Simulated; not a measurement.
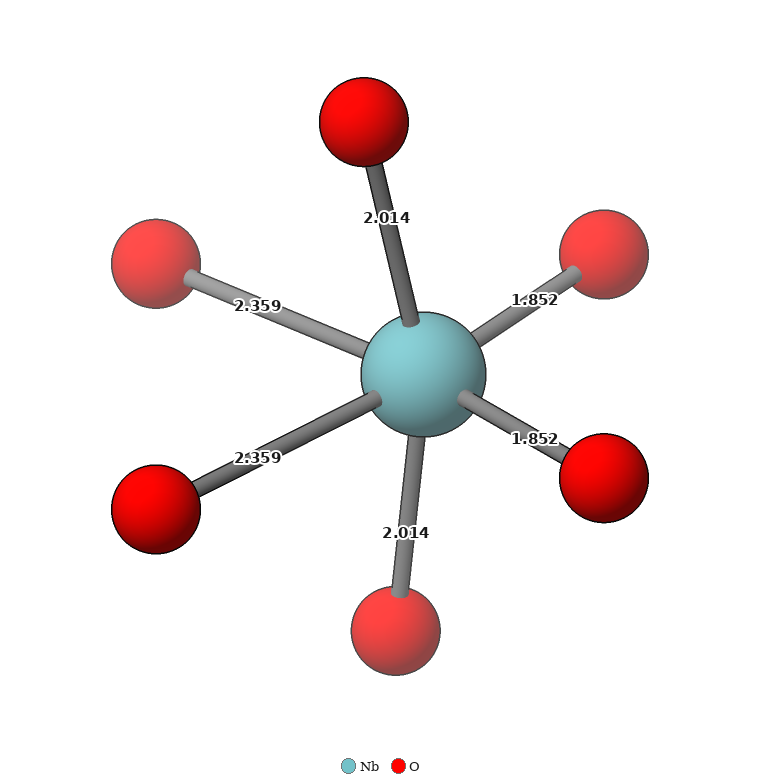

The surroundings of site Nb1 (at 0.500, 0.500, 0.021) in RbNbO3 in space group Amm2, with bond lengths in Å.

Source of the atomic positions: coordinates from a relaxation at fixed volume with DFT PBE, scalar-relativistic, plane waves, PAW.

```yaml
crystal:
  lattice:
    - [3.98637, 0.00000, 0.00000]
    - [0.00000, 5.91425, 0.00000]
    - [0.00000, 0.00000, 5.96436]
  atoms:
    - { symbol: Rb, position: [0.00000, 0.50000, 0.49904] }
    - { symbol: Nb, position: [0.50000, 0.50000, 0.02137] }
    - { symbol: O, position: [0.00000, 0.50000, 0.97266] }
    - { symbol: O, position: [0.50000, 0.26170, 0.22287] }
    - { symbol: O, position: [0.50000, 0.73830, 0.22287] }
    - { symbol: Rb, position: [0.00000, 0.00000, 0.99904] }
    - { symbol: Nb, position: [0.50000, 0.00000, 0.52137] }
    - { symbol: O, position: [0.00000, 0.00000, 0.47266] }
    - { symbol: O, position: [0.50000, 0.76170, 0.72287] }
    - { symbol: O, position: [0.50000, 0.23830, 0.72287] }
```

Bond valence s = exp((R0 − d)/b), R0 fitted to published crystal structures with b = 0.37 Å; R0 in Å: Nb5+–O 1.908.

**Calculate the bond-valence sum of Nb1 from the bonds drawn.**

2 × 1.163 + 2 × 0.751 + 2 × 0.296 = 4.42 v.u., against a formal valence of 5: underbonded (bonds long for this ion) by 0.58.

Further R0 (Å): Rb+–O 2.222.

**And over the whole structure?**

```json
{"site": "Rb1", "x, y, z": "0.000, 0.500, 0.499", "formal valence": "+1", "bond-valence sum": "1.85", "difference": "0.85"}
{"site": "Nb1", "x, y, z": "0.500, 0.500, 0.021", "formal valence": "+5", "bond-valence sum": "4.43", "difference": "-0.57"}
{"site": "O1", "x, y, z": "0.000, 0.500, 0.973", "formal valence": "−2", "bond-valence sum": "2.06", "difference": "0.06"}
{"site": "O2", "x, y, z": "0.500, 0.262, 0.223", "formal valence": "−2", "bond-valence sum": "2.11", "difference": "0.11"}
```

These sums include all anions within 5 Å. The global instability index (root mean square of the differences over all atoms) is 0.46 v.u.: above 0.2, which by the usual rule of thumb marks a strained structure, or a parameter that doesn't suit the bond. Cells relaxed with PBE tend to have slightly long bonds, which would lower such sums; a cell held at other lengths needn't follow.

Cost: the PBE fixed-volume relaxation behind this (5 atoms in its input) took 85 s on one thread of Intel Xeon Platinum 8488C (Sapphire Rapids). Launch command: `dft run input.yaml --threads 1 --pin off --max-ram 2560MiB --backend cpu --events-out ev --progress --plain --runs-dir out`. The host was shared, and the program was a development build.
